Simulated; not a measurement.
# ZnWO4: what the fields show

Input file:

```
crystal:
  lattice:
    - [4.6649111101, 0.0, 0.0014465655]
    - [0.0, 5.7158291043, 0.0]
    - [-0.0510887007, 0.0, 4.9078360741]
  atoms:
    - { symbol: Zn, position: [0.5, 0.6778975108, 0.25] }
    - { symbol: Zn, position: [0.5, 0.3221024892, 0.75] }
    - { symbol: W, position: [0.0, 0.1813413366, 0.25] }
    - { symbol: W, position: [0.0, 0.8186586634, 0.75] }
    - { symbol: O, position: [0.2169737297, 0.1057304026, 0.9348343082] }
    - { symbol: O, position: [0.7830262703, 0.1057304026, 0.5651656918] }
    - { symbol: O, position: [0.7830262703, 0.8942695974, 0.0651656918] }
    - { symbol: O, position: [0.2169737297, 0.8942695974, 0.4348343082] }
    - { symbol: O, position: [0.2573792109, 0.3760656393, 0.4029802274] }
    - { symbol: O, position: [0.7426207891, 0.3760656393, 0.0970197726] }
    - { symbol: O, position: [0.7426207891, 0.6239343607, 0.5970197726] }
    - { symbol: O, position: [0.2573792109, 0.6239343607, 0.9029802274] }
basis:
  ecutwfc: 420
kpoints:
  mp_grid: { grid: [6, 4, 6] }
  band_path:
    path:
      - [0.0, 0.0, 0.0]
      - [0.0, 0.5, 0.0]
      - [0.0, 0.5, 0.5]
      - [0.0, 0.0, 0.5]
      - [0.0, 0.0, 0.0]
      - [-0.5, 0.0, 0.5]
      - [-0.5, 0.5, 0.5]
      - [0.0, 0.5, 0.0]
      - [-0.5, 0.5, 0.0]
      - [-0.5, 0.0, 0.0]
      - [0.0, 0.0, 0.0]
    npoints: 10
hamiltonian:
  xc: pbesol
scf:
  occupations: { method: gaussian, width: 0.02 }
  n_extra_bands: 30
output:
  forces: true
  stress: true
  eigenvalues: true
  populations: true
  dos: { projected: true, de: 0.02, nscf_kmesh: { grid: [9, 6, 9] } }
  bader: false
  write_density: true
  write_potential: true
  elf: true
  volumetric_format: npy
```

Launched as:

```sh
dft run input.yaml --threads 4 --pin off --max-ram 10240MiB --backend cpu --events-out ev --progress --plain --runs-dir out
```

Below, planes, directions and counts refer to the conventional cell (a = 4.66 Å, b = 5.72 Å, c = 4.91 Å, α = 90.00°, β = 90.58°, γ = 90.00°).

Space group P2/c.

These are results of DFT PBEsol, scalar-relativistic, plane waves, PAW, not measurements.

The density is the valence pseudo-density of a PAW calculation; it isn't the true density close to the nuclei.

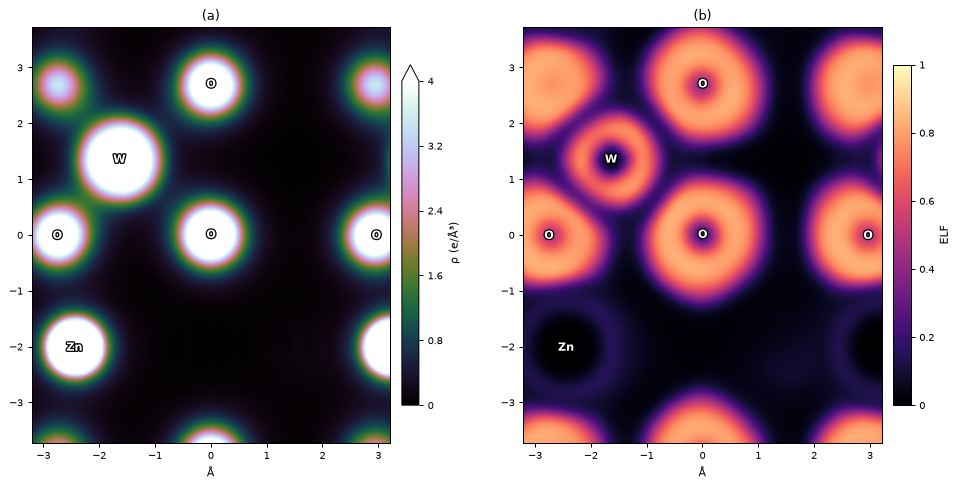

Figure 1. (a) valence pseudo-density; (b) electron localisation function on the (101̄) plane of the conventional cell.

**Describe what can be read from this map.**

Atoms in the plane: Zn, W and O. Atoms just off the plane (O, 0.5 Å away) can leave unmarked features too. W–O (1.80 Å): ρ is about 1.5 e/Å³ halfway; the ELF peaks at about 0.80 in the valence shell of O, 0.5 Å from its nucleus, and drops to about 0.30 between the two atoms. Zn–O (2.06 Å): the density is about 0.48 e/Å³ at the midpoint; the ELF peaks at about 0.85 in the valence shell of O, 0.6 Å from its nucleus, and is about 0.20 at the midpoint (no shared electron pair shows on this line). Between the atoms the lowest density in this plane is 0.008 e/Å³. The features right at W lie inside the PAW spheres, where the map follows smoothed inner orbitals and isn't to be read closely.

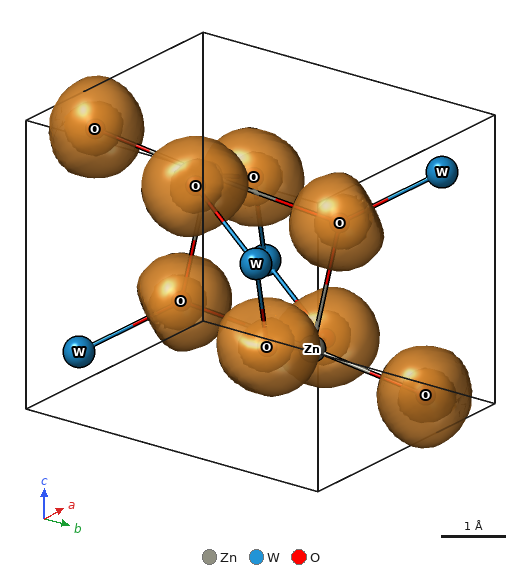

Figure 2. Isosurface of the electron localisation function at 0.75 (orange), seen at an oblique angle. Only the valence region is drawn (cores and ρ < 0.01 e/Å³ removed). Sticks mark near contacts.

**What do the ELF domains correspond to?**

At this value the surface marks out eight regions wrapped around O (the valence shell of each), counted in one cell of 12 atoms. Regions shared between cells count once. Along the contacts the grid gives the following. Zn–O (2.03 Å): the ELF peaks at about 0.85 in the valence shell of O, 0.6 Å from its nucleus, and is about 0.20 at the midpoint (no localised pair shows between them).

**Does the calculation make it a metal, or give it a gap?**

It is gapped, with a Kohn–Sham gap of 2.9 eV on the k-point mesh, an upper bound to the gap of this method.

A run of the PBEsol single point behind this (12 atoms in its input) took 53 s of wall time on 4 threads of Arm Neoverse V1, with a peak memory of 1.2 GiB. The host was shared, and the program was a development build.
